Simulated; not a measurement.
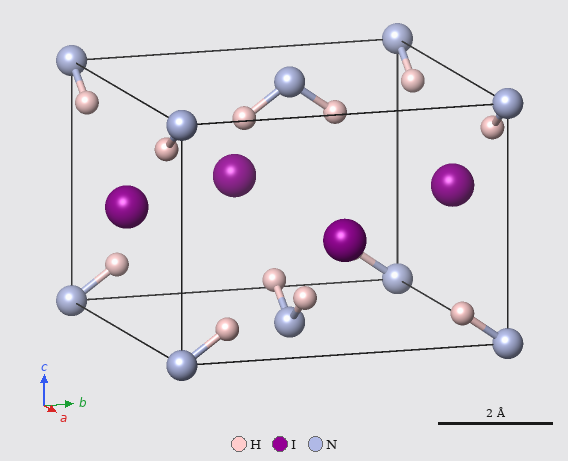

We look at a ball-and-stick model of the crystal slightly off an axis. The outline marks the conventional unit cell.

The cell measures a = 6.06 Å, b = 6.06 Å, c = 4.32 Å, α = 90.00°, β = 90.00°, γ = 90.00°.

Connected in the drawing: H–N up to 1.32 Å (cut-off distances).

The composition is H$_{4}$IN.

Q: What space-group symmetry does the structure have?

A: P4/nmm (No. 129), with H on 8i, I on 2c and N on 2a.

Q: How many neighbours does H have, and of what kind?

A: One N at about 1.0 Å.

Q: What extended units do the bonds make?

A: The bonds build separate H4N groups; I atoms stand without bonds in the drawing.

It derives from a structure listed in the Materials Project. Earlier steps of the study, as a rule a relaxation of our own, may have changed the cell and positions, so they can lie some per cent off the listed ones. It went into a calculation with the program.

The r2SCAN+rVV10 single point behind this (12 atoms in its input) took 23 s (wall time) on 4 threads of Arm Neoverse N1, with a peak memory of 0.97 GiB. The host was shared, so the time is rough. The program was a development build.
